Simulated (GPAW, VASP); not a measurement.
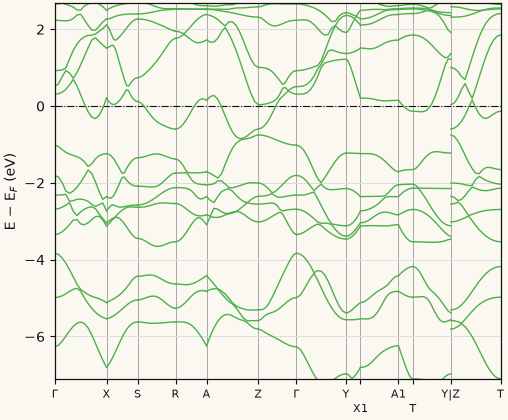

Band structure. Energies are counted from the Fermi level.

Q: Which system does the plot belong to?
A. LaNiC$_{2}$, space group Amm2 (No. 38), 4 atoms in the primitive cell (a = 3.95 Å, b = 3.77 Å, c = 3.77 Å, α = 73.74°, β = 90.00°, γ = 90.00°); PBEsol, no spin polarisation
B. zincblende ZnS, space group F-43m, 2 atoms in the primitive cell (cubic a = 5.361 Å); r2SCAN
C. Ge, space group P4_32_12, 12 atoms in the cell (a = 5.930 Å, c = 6.980 Å (tetragonal axes)); r2SCAN

A: A. A metal: 1 band crosses the Fermi level along this path. At X the nearest levels lie 1.24 eV below and 0.21 eV above the Fermi level.

Computed with VASP: PBEsol, VASP PAW PBE potentials, release 64 (La, Ni, C), no spin polarisation, no spin-orbit coupling, 10×12×12 k mesh, 520 eV cutoff, Gaussian smearing of 0.1 eV.

The PAW data sets were made with another functional. The cell was derived from a database entry in an earlier step, so it needn't be the measured one. In reduced coordinates of the cell that was run, X is (0, 0.391, −0.391), S is (0, 0, −0.5), R is (−0.5, 0, −0.5), A is (−0.5, 0.391, −0.391), Z is (−0.5, 0, 0), Y is (0, −0.5, −0.5), X1 is (0, −0.391, −0.609), A1 is (−0.5, −0.391, −0.609) and T is (−0.5, −0.5, −0.5).

Wall times: r2SCAN band structure in GPAW (12 atoms), 25 min on one thread of Arm Neoverse V1. The times give a sense of scale, and aren't a controlled comparison. The hosts were shared with other jobs, which can slow a run.
